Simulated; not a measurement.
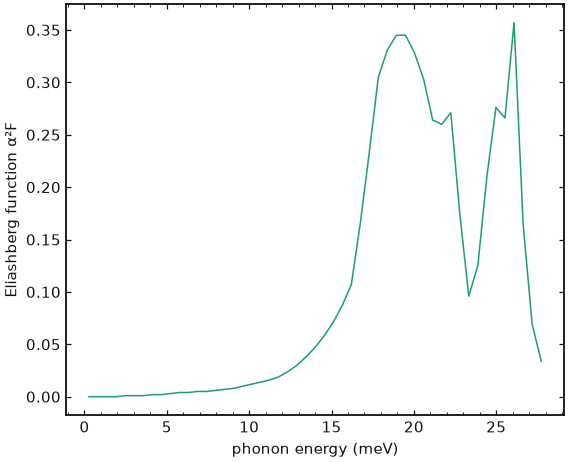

Plotted: Eliashberg function α²F against phonon energy.

Computed with an electronic-structure code: plane-wave density functional theory, PAW datasets, Methfessel-Paxton smearing 0.2 eV: Eliashberg function alpha2F from a displaced supercell, averaged over each step of the axis. Level: PBEsol, no spin polarisation.

### For which of these solids was it computed?
A. NbMoW, Fmm2 (No. 42), 16.1 Å³/atom
B. CdTe, Fm-3m (No. 225), 27.0 Å³/atom
C. W, Im-3m (No. 229), 15.7 Å³/atom

C, W: Eliashberg function α²F from 0.000 to 0.357. The others give: NbMoW, Eliashberg function α²F from 0.000 to 0.327; CdTe, Eliashberg function α²F from 0.000 to 1.063.

For CdTe, limits of the calculation: no spin-orbit coupling, which matters for these elements; not converged in the fine mesh; small supercell, couplings not converged in it.

For NbMoW, limits of the calculation: no spin-orbit coupling, which matters for these elements; not converged in the fine mesh; small supercell, couplings not converged in it.

For W, limits of the calculation: no spin-orbit coupling, which matters for these elements; not converged in the fine mesh; small supercell, couplings not converged in it.

Time and hardware: 3 timed runs behind this (PBEsol phonon) took 84 s to 29 min of wall time each, on 8 threads of various Arm Neoverse and Intel Xeon processors. Launch command: `dft run input.yaml --threads 8 --pin off --max-ram 15360MiB --backend cpu --events-out ev --progress --plain --runs-dir out`. The hosts were shared, so the times are rough. The program was a development build.
